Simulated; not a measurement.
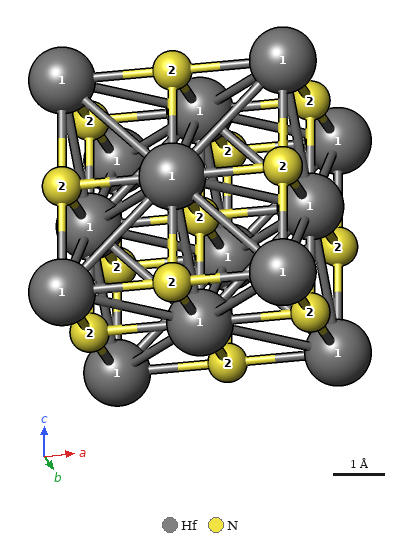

The structure as given in the input (ball-and-stick view of the cell 4 times as large as that of the calculation, set on its symmetry axes, seen at an oblique angle; atoms are numbered from 1 in the order of the input). An atom can appear more than once, as a periodic image.

**HfN: geometry relaxation**

System: HfN (Fm-3m, 2 atoms in the cell).
Method: DFT PBEsol, scalar-relativistic, plane waves, PAW, no spin polarisation.

The structure derives from a Materials Project entry. Figures and captions count atoms from 1; the log counts them from 0 in places.

The program's output
```
Engine: dft, x86_64-unknown-linux-gnu
Pseudopotentials: kind: paw
Pseudopotential: Hf, paw, valence charge 26, recommended cutoff 420 eV (normal), Hf.paw
Pseudopotential: N, paw, valence charge 5, recommended cutoff 420 eV (normal), N.paw
Functional definition: PBEsol
  exchange = pbesol_x
  correlation = pbesol_c
Crystal: 2 atoms, lattice volume = 22.960 Å³
Basis set: ecut = 420 eV, 459 PW (Γ), exchange–correlation on 48×48×48 points (8 copies of the dense FFT grid, shifted against one another)
Bands: 20, of which v1, the nominal top of the filled ones, is band 16 counted from 1 (15 counted from 0)
Symmetry: 48 space group operations
Space group: Fm-3m (ITA 225), of the structure as read, at distance tolerance 2.8e-5 Å
k-points: 145 of 4096
Non-local potential: Hf, projectors of the file, l = 0: 3, l = 1: 2, l = 2: 2, l = 3: 3
Non-local potential: N, projectors of the file, l = 0: 2, l = 1: 2, l = 2: 1
PAW form: soft (Blöchl's): semilocal exchange-correlation on the pseudo side does not see the compensation charge
PAW frozen core: Hf, regenerated for the run's functional, and the local potential with it (the file was generated under x = pbe(κ = 0.804, μ = 0.2195149727645171), c = pbe(β = 0.06672455060314922))
PAW frozen core: N, regenerated for the run's functional, and the local potential with it (the file was generated under x = pbe(κ = 0.804, μ = 0.2195149727645171), c = pbe(β = 0.06672455060314922))
PAW one-centre angular grid: Hf, 590 points (default); XC on 64 Gauss nodes
PAW one-centre angular grid: N, 110 points (default); XC on 64 Gauss nodes
Initial density: superposition of atomic densities (neutral atoms: chi_scale 0, normalization atom), corrected by the library's trained network
Initial wavefunctions: pseudopotential atomic-orbital guess
Functional: x = pbesol(κ = 0.804, μ = 0.12345679012345678), c = pbesol(β = 0.046)
SCF iter   1: F=—  HF=-15980.254326 eV  |F-HF|=—  |Δ(HF+E_count)|=         —  Δρ=8.40e-3  dr2=1.42e-2  ethr=1.77e-3  ⟨swp⟩=4.9  Hψ=12111  notcnv=0
preconditioner: auto → Kerker (q_TF=auto, 2.868 Å⁻¹)  [metal: Δε(μ)=0.004 eV  Ē_g=18.978 eV  σ=0.100 eV  W_gap=0.02  n_scr=14 (ndim 8)  ℏωp=41.7 eV  f_vac=0.000  D(μ)=0.63/eV (n_scr^D=0)]
SCF iter   2: F=—  HF=-15980.250476 eV  |F-HF|=—  |Δ(HF+E_count)|=   3.85e-3  Δρ=2.37e-3  dr2=9.44e-4  ethr=4.58e-5  ⟨swp⟩=1.7  Hψ=4352  notcnv=0
SCF iter   3: F=—  HF=-15980.250260 eV  |F-HF|=—  |Δ(HF+E_count)|=   2.16e-4  Δρ=8.79e-4  dr2=1.20e-4  ethr=3.04e-6  ⟨swp⟩=2.0  Hψ=3351  notcnv=0
SCF iter   4: F=—  HF=-15980.250245 eV  |F-HF|=—  |Δ(HF+E_count)|=   1.54e-5  Δρ=3.28e-4  dr2=1.59e-5  ethr=3.88e-7  ⟨swp⟩=2.0  Hψ=5117  notcnv=0
SCF iter   5: F=—  HF=-15980.250218 eV  |F-HF|=—  |Δ(HF+E_count)|=   2.75e-5  Δρ=9.38e-5  dr2=1.32e-6  ethr=5.12e-8  ⟨swp⟩=2.3  Hψ=5119  notcnv=0
SCF iter   6: F=—  HF=-15980.250219 eV  |F-HF|=—  |Δ(HF+E_count)|=   1.54e-6  Δρ=1.89e-5  dr2=5.36e-8  ethr=3.23e-10  ⟨swp⟩=8.1  Hψ=21573  notcnv=0
SCF iter   7: F=-15980.250219 eV  HF=-15980.250219 eV  |F-HF|=1.21e-8  |Δ(HF+E_count)|=   9.04e-8  Δρ=4.80e-6  dr2=3.83e-9  ethr=1.73e-10  ⟨swp⟩=9.0  Hψ=18981  notcnv=0
SCF 1 converged in 7 iterations: F = -15980.250219 eV  dr2 = 3.83e-9
  greatest PAW one-centre occupation: 0.998 electrons in one spin orbital (limit 2), on the Hf atom at site 0 (counted from 0), in its partial waves of l = 3
relax step   1: F+E_penalty+E_count = -15980.25021899 eV  Δ(F+E_penalty+E_count) = +0.000e0 eV  max|allowed force component| = 1.223e-29 eV/Å  Δτ_max = 0.0000 Å  P = -1.897 GPa  Ω = 22.960 Å³  (7 SCF iters, dr2 threshold 1.00e-7 eV, accepted)
Crystal: 2 atoms, lattice volume = 22.727 Å³
Initial density: handed on by an earlier stage of this run
Initial wavefunctions: those handed on with the density
iter 1 solved again at ethr=1.45e-6 eV; its pass at ethr=3.10e-3 eV (dr2=4.50e-4 eV) is discarded
SCF iter   1: F=—  HF=-15980.251735 eV  |F-HF|=—  |Δ(HF+E_count)|=         —  Δρ=1.39e-3  dr2=4.31e-4  ethr=1.45e-6  ⟨swp⟩=2.2  Hψ=14204  notcnv=0
preconditioner: auto → Kerker (q_TF=auto, 2.873 Å⁻¹)  [metal: Δε(μ)=0.012 eV  Ē_g=19.054 eV  σ=0.100 eV  W_gap=0.07  n_scr=14 (ndim 8)  ℏωp=41.9 eV  f_vac=0.000  D(μ)=0.61/eV (n_scr^D=0)]
SCF iter   2: F=—  HF=-15980.251641 eV  |F-HF|=—  |Δ(HF+E_count)|=   9.33e-5  Δρ=3.24e-4  dr2=2.29e-5  ethr=1.39e-6  ⟨swp⟩=2.0  Hψ=3876  notcnv=0
SCF iter   3: F=—  HF=-15980.251637 eV  |F-HF|=—  |Δ(HF+E_count)|=   4.53e-6  Δρ=1.62e-4  dr2=5.19e-6  ethr=7.38e-8  ⟨swp⟩=2.0  Hψ=4771  notcnv=0
SCF iter   4: F=—  HF=-15980.251637 eV  |F-HF|=—  |Δ(HF+E_count)|=   2.83e-7  Δρ=1.01e-4  dr2=2.41e-6  ethr=1.68e-8  ⟨swp⟩=2.0  Hψ=4640  notcnv=0
SCF iter   5: F=-15980.251636 eV  HF=-15980.251636 eV  |F-HF|=4.43e-8  |Δ(HF+E_count)|=   1.16e-6  Δρ=1.75e-5  dr2=7.06e-8  ethr=6.45e-10  ⟨swp⟩=6.9  Hψ=20487  notcnv=0
SCF 2 converged in 5 iterations: F = -15980.251636 eV  dr2 = 7.06e-8
relax step   2: F+E_penalty+E_count = -15980.25163613 eV  Δ(F+E_penalty+E_count) = -1.417e-3 eV  max|allowed force component| = 4.339e-30 eV/Å  Δτ_max = 0.0000 Å  P = +1.021 GPa  Ω = 22.727 Å³  energy of the carried Pulay correction = +7.618e-4 eV  (5 SCF iters, dr2 threshold 2.00e-7 eV, accepted)
Crystal: 2 atoms, lattice volume = 22.808 Å³
iter 1 solved again at ethr=1.79e-7 eV; its pass at ethr=3.10e-3 eV (dr2=5.56e-5 eV) is discarded
SCF iter   1: F=—  HF=-15980.251638 eV  |F-HF|=—  |Δ(HF+E_count)|=         —  Δρ=4.87e-4  dr2=5.31e-5  ethr=1.79e-7  ⟨swp⟩=2.0  Hψ=13998  notcnv=0
preconditioner: auto → Kerker (q_TF=auto, 2.871 Å⁻¹)  [metal: Δε(μ)=0.010 eV  Ē_g=19.045 eV  σ=0.100 eV  W_gap=0.06  n_scr=14 (ndim 8)  ℏωp=41.9 eV  f_vac=0.000  D(μ)=0.62/eV (n_scr^D=0)]
SCF iter   2: F=—  HF=-15980.251625 eV  |F-HF|=—  |Δ(HF+E_count)|=   1.32e-5  Δρ=1.06e-4  dr2=2.44e-6  ethr=1.71e-7  ⟨swp⟩=2.0  Hψ=3861  notcnv=0
SCF iter   3: F=—  HF=-15980.251626 eV  |F-HF|=—  |Δ(HF+E_count)|=   3.03e-7  Δρ=5.33e-5  dr2=5.59e-7  ethr=6.45e-10  ⟨swp⟩=10.7  Hψ=26718  notcnv=0
SCF iter   4: F=—  HF=-15980.251626 eV  |F-HF|=—  |Δ(HF+E_count)|=   1.52e-7  Δρ=3.69e-5  dr2=3.05e-7  ethr=6.45e-10  ⟨swp⟩=9.4  Hψ=23189  notcnv=0
SCF iter   5: F=-15980.251626 eV  HF=-15980.251626 eV  |F-HF|=7.31e-9  |Δ(HF+E_count)|=   1.44e-7  Δρ=6.25e-6  dr2=1.00e-8  ethr=6.45e-10  ⟨swp⟩=8.5  Hψ=18439  notcnv=0
SCF 3 converged in 5 iterations: F = -15980.251626 eV  dr2 = 1.00e-8
relax step   3: F+E_penalty+E_count = -15980.25162554 eV  Δ(F+E_penalty+E_count) = +1.059e-5 eV  max|allowed force component| = 3.879e-30 eV/Å  Δτ_max = 0.0000 Å  P = -0.009 GPa  Ω = 22.808 Å³  energy of the carried Pulay correction = +4.962e-4 eV  (5 SCF iters, dr2 threshold 2.00e-7 eV, accepted)
Initial wavefunctions: pseudopotential atomic-orbital guess (no wavefunctions were taken with the density)
iter 1 solved again at ethr=8.22e-9 eV; its pass at ethr=3.10e-3 eV (dr2=2.55e-6 eV) is discarded
SCF iter   1: F=—  HF=-15980.251153 eV  |F-HF|=—  |Δ(HF+E_count)|=         —  Δρ=3.66e-5  dr2=5.97e-8  ethr=8.22e-9  ⟨swp⟩=3.7  Hψ=21476  notcnv=0
preconditioner: auto → Kerker (q_TF=auto, 2.871 Å⁻¹)  [metal: Δε(μ)=0.011 eV  Ē_g=19.042 eV  σ=0.100 eV  W_gap=0.06  n_scr=14 (ndim 8)  ℏωp=41.9 eV  f_vac=0.000  D(μ)=0.61/eV (n_scr^D=0)]
SCF iter   2: F=—  HF=-15980.251152 eV  |F-HF|=—  |Δ(HF+E_count)|=   1.72e-6  Δρ=1.94e-5  dr2=2.22e-8  ethr=1.93e-10  ⟨swp⟩=2.0  Hψ=4708  notcnv=0
SCF iter   3: F=—  HF=-15980.251152 eV  |F-HF|=—  |Δ(HF+E_count)|=   8.78e-9  Δρ=1.01e-5  dr2=4.74e-9  ethr=7.15e-11  ⟨swp⟩=2.0  Hψ=5045  notcnv=0
SCF iter   4: F=—  HF=-15980.251152 eV  |F-HF|=—  |Δ(HF+E_count)|=   4.86e-9  Δρ=1.53e-6  dr2=2.60e-10  ethr=1.53e-11  ⟨swp⟩=2.0  Hψ=5160  notcnv=0
SCF iter   5: F=—  HF=-15980.251152 eV  |F-HF|=—  |Δ(HF+E_count)|=  7.28e-12  Δρ=8.12e-7  dr2=7.17e-11  ethr=1.00e-12  ⟨swp⟩=2.0  Hψ=5155  notcnv=0
SCF iter   6: F=-15980.251152 eV  HF=-15980.251152 eV  |F-HF|=3.64e-12  |Δ(HF+E_count)|=  2.91e-11  Δρ=1.26e-7  dr2=1.98e-12  ethr=1.00e-12  ⟨swp⟩=5.8  Hψ=13366  notcnv=0
SCF 4 converged in 6 iterations: F = -15980.251152 eV  dr2 = 1.98e-12
relax step   4: F+E_penalty+E_count = -15980.25115162 eV  Δ(F+E_penalty+E_count) = +4.739e-4 eV  max|allowed force component| = 6.068e-30 eV/Å  Δτ_max = 0.0000 Å  P = -0.036 GPa  Ω = 22.808 Å³  stress off target by 3.64e-2 GPa  SCF on the basis re-selected at this cell (its energy is not comparable with the rows above)  (6 SCF iters)
```

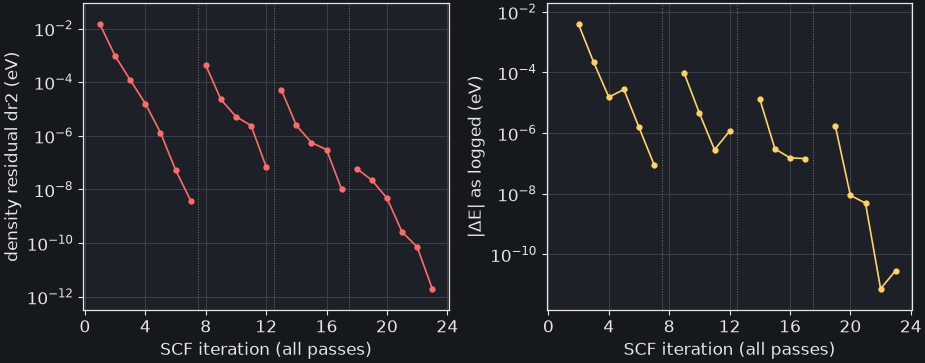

Convergence of the self-consistent field: density residual dr2 and size of the energy change against the SCF iteration. The dotted lines part the SCF passes of the relaxation: geometry steps, rejected trials and re-solves on a re-selected basis. The passes take 7, 5, 5 and 6 iterations.

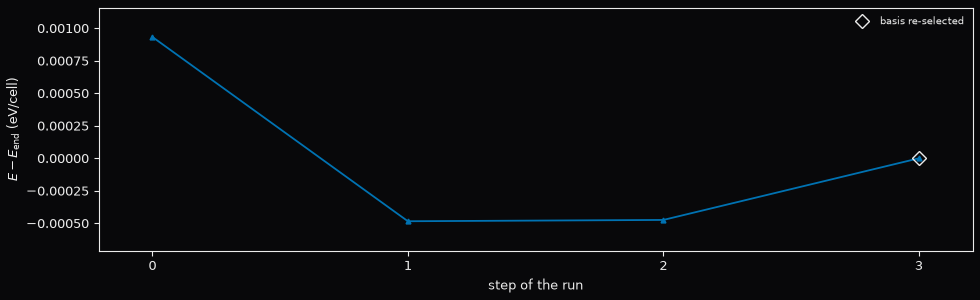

Progress of the relaxation, step by step (the first geometry is step 0 here and step 1 in the log). After 2 geometry steps the energy has fallen by 1.4 meV per cell of the calculation. All forces vanish by symmetry, so only the cell relaxes. Pressure: −1.90 GPa at the start and −0.04 GPa at the end. No atom moves by more than 0.005 Å relative to the cell. A last SCF at the same geometry on a re-selected plane-wave basis shifts the energy by +0.5 meV per cell of the calculation.

```
basis re-selected at this cell: Δ(F+E_penalty+E_count) = +4.739e-4 eV, ΔP = -0.027 GPa vs the last step (what re-selecting the basis moved, of the pressure what is left beyond the Pulay correction that the steps carried, after the strain that the cell walked since its last selection, with what the two solves' SCF thresholds leave and, on support functions, any second-order correction that the steps lacked; it is no measure of the basis error at this ecutwfc). This SCF's stress stands 3.64e-2 GPa from its target on what of the cell is left free (relax.cell.stress_tol is 5.00e-2 GPa) and its largest allowed force component is 6.07e-30 eV/Å (relax.f_tol is 5.00e-3 eV/Å): within both
SCF converged after 6 iterations
Free energy (F): -15980.251152 eV
Harris-Foulkes:  -15980.251152 eV  (|F-HF|=3.64e-12)
Internal energy: -15980.248079 eV  (E = F + TS)
E sigma→0 (E₀):  -15980.249615 eV
Entropy (-TS):   -0.003072 eV (-1.536 meV/atom)
Fermi energy:    23.965173 eV
--- Per-component energies (eV) ---
  E_band       = 186.795970
  E_kinetic    = 557.393805
  E_local      = -4694.030877  (includes V_loc(G=0)·N_el)
  E_nonlocal   = -1192.586008
  E_hartree    = 2229.862972
  E_xc         = -359.054695
  E_vxc        = -344.581032  (∫ρ·V_xc dr)
  E_paw        = -6929.697751  (= ΣΔE_a)
  E_vpaw       = 1400.874017  (= ΣTr[D̂ρ^β])
  E_aug_tail   = 0.000093  (compensation charges beyond the density's cutoff)
  E_ewald      = -5593.414809
  E_core_change = 1.279190  (= ΣΔE_core)
  E_smearing   = -0.003072  (= −TS)
  E_closure    = -0.000000  (closes the sum)
  Σ components = -15980.251152   (vs F -15980.251152, Δ=0.00e0)
--- Forces (eV/Å), atoms counted from 1 ---
  atom   1  Hf     0.00000000     0.00000000     0.00000000
  atom   2  N      0.00000000    -0.00000000     0.00000000
  max |Σ_I F_I| component: 1.31e-29 eV/Å
--- Stress (GPa, compression-positive) ---
       -0.036439      -0.000000      -0.000000
       -0.000000      -0.036439      -0.000000
       -0.000000      -0.000000      -0.036439
  P = ⅓ Tr σ = -0.0364 GPa (-0.364 kbar)
--- Band table (eV; the first three rows and the last of 145) ---
  k-point 0: bands = ["-38.6652", "-7.0670", "-7.0670", "-7.0670", "6.4494", "11.3871", "11.3871", "11.3871", "11.4234", "11.5273", "11.5273", "11.5273", "21.0585", "21.0585", "21.0585", "23.5656", "23.5656", "23.5656", "25.8425", "25.9145"]
  k-point 1: bands = ["-38.6627", "-7.1096", "-7.0705", "-7.0705", "6.5413", "11.3879", "11.3906", "11.3906", "11.4254", "11.5243", "11.5243", "11.5274", "20.6379", "20.8060", "20.8060", "23.6945", "23.7067", "23.7067", "26.1348", "26.2311"]
  k-point 2: bands = ["-38.6557", "-7.2288", "-7.0803", "-7.0803", "6.8045", "11.3912", "11.4007", "11.4007", "11.4315", "11.5161", "11.5161", "11.5278", "19.7052", "20.2263", "20.2263", "23.9114", "24.0726", "24.0726", "26.8771", "27.0482"]
  k-point 144: bands = ["-38.5785", "-7.6518", "-7.6518", "-7.4317", "8.1516", "11.4407", "11.4543", "11.4543", "11.4783", "11.4783", "11.5050", "11.5463", "17.7933", "18.4714", "18.4714", "25.1115", "25.1115", "29.5890", "29.6109", "30.1919"]
--- Relaxed structure (3 steps of the walk, 3 accepted, 1 SCFs on fresh bases) ---
  F+E_penalty+E_count = -15980.25115162 eV   max|allowed force component| = 6.068e-30 eV/Å   (the final SCF, on the basis selected at the relaxed cell)
  cell:  # Å, volume = 22.8076 Å³
    - [-4.585834829606032e-34, 2.2508679173512163, 2.2508679173512163]
    - [2.2508679173512163, -1.0190744065791177e-34, 2.2508679173512163]
    - [2.2508679173512163, 2.2508679173512163, 9.426438260856841e-34]
  atoms:
    - { symbol: Hf, position: [-1.3339770075633214e-36, 1.7786360100864505e-36, 4.891249027743652e-36] }
    - { symbol: N, position: [0.5, 0.5, 0.5] }
```

Trajectory as extended XYZ (Å, eV, eV/Å), 4 frames, from step=1 to step=4
```
2
Lattice="0.0000 2.2559 2.2559 2.2559 0.0000 2.2559 2.2559 2.2559 0.0000" Properties=species:S:1:pos:R:3:forces:R:3 step=1 energy=-15980.25022 pressure_GPa=-1.90
Hf    0.0000    0.0000    0.0000    0.0000   0.0000   0.0000
N     2.2559    2.2559    2.2559    0.0000   0.0000   0.0000
2
Lattice="0.0000 2.2482 2.2482 2.2482 0.0000 2.2482 2.2482 2.2482 0.0000" Properties=species:S:1:pos:R:3:forces:R:3 step=2 energy=-15980.25164 pressure_GPa=1.02
Hf    0.0000    0.0000    0.0000    0.0000   0.0000   0.0000
N     2.2482    2.2482    2.2482    0.0000   0.0000   0.0000
2
Lattice="0.0000 2.2509 2.2509 2.2509 0.0000 2.2509 2.2509 2.2509 0.0000" Properties=species:S:1:pos:R:3:forces:R:3 step=3 energy=-15980.25163 pressure_GPa=-0.01
Hf    0.0000    0.0000    0.0000    0.0000   0.0000   0.0000
N     2.2509    2.2509    2.2509    0.0000   0.0000   0.0000
2
Lattice="0.0000 2.2509 2.2509 2.2509 0.0000 2.2509 2.2509 2.2509 0.0000" Properties=species:S:1:pos:R:3:forces:R:3 step=4 energy=-15980.25115 pressure_GPa=-0.04
Hf    0.0000    0.0000    0.0000    0.0000   0.0000   0.0000
N     2.2509    2.2509    2.2509    0.0000   0.0000   0.0000
```

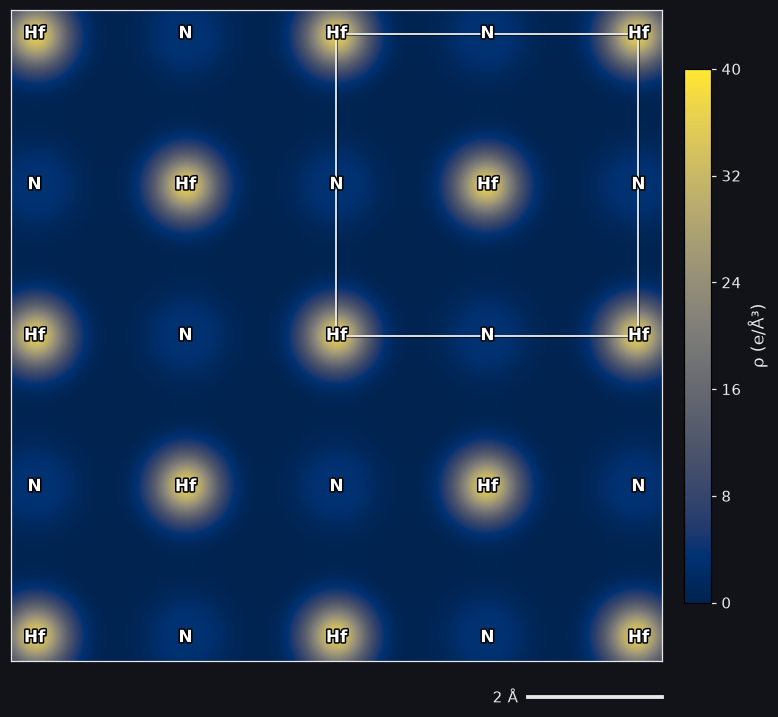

Valence charge density (pseudo) on the (001) plane of the conventional cell. Atoms in the plane: Hf and N. Hf–N (2.25 Å): ρ is about 0.53 e/Å³ halfway. Hf–Hf (3.18 Å): ρ at the midpoint is about 0.19 e/Å³. Away from the nuclei the density in this plane falls to 0.19 e/Å³ at its lowest. In a PAW calculation such maps are meaningful between the atoms, not at the nuclei.

This output came from the following input.

Input
```yaml
crystal:
  lattice:
    - [0.0, 2.2558601243, 2.2558601243]
    - [2.2558601243, 0.0, 2.2558601243]
    - [2.2558601243, 2.2558601243, 0.0]
  atoms:
    - { symbol: Hf, position: [0.0, 0.0, 0.0] }
    - { symbol: "N", position: [0.5, 0.5, 0.5] }
basis:
  ecutwfc: 420
kpoints:
  mp_grid: { grid: [16, 16, 16] }
hamiltonian:
  xc: pbesol
scf:
  occupations: { method: gaussian, width: 0.1 }
output:
  forces: true
  stress: true
  eigenvalues: true
  write_density: true
  write_potential: true
  elf: true
  volumetric_format: npy
relax:
  adjacent_minimum: "off"
  f_tol: 0.005
  max_steps: 80
  cell: { stress_tol: 0.05 }
```

Launched with:
```bash
dft run input.yaml --threads 4 --pin off --max-ram 10240MiB --backend cpu --events-out ev --progress --plain --runs-dir out
```

Summary

| quantity | value |
| --- | --- |
| outcome | converged |
| space group (tolerance 0.01 Å) | Fm-3m (225) |
| electrons treated | 31 |
| free energy | −15980.2512 eV |
| Fermi energy | 23.965 eV |
| gap on the k-point mesh | none (metallic) |
| pressure | −0.04 GPa |
| final volume | 22.81 Å³ |
| largest force (length of the vector) at the end | under 0.001 eV/Å |
| final cell | a = 3.183 Å, b = 3.183 Å, c = 3.183 Å, α = 60.00°, β = 60.00°, γ = 60.00° |
| hardware | 4 threads of Intel Xeon @ 2.50GHz (Skylake/Cascade Lake), 12 GiB of memory available, shared host |
| wall time | 8.3 s (CPU time 29 s) |
| peak memory | 0.46 GiB |

Spin–orbit coupling is left out, which matters for Hf. The cell holds an odd number of electrons but the run has no spin polarisation.
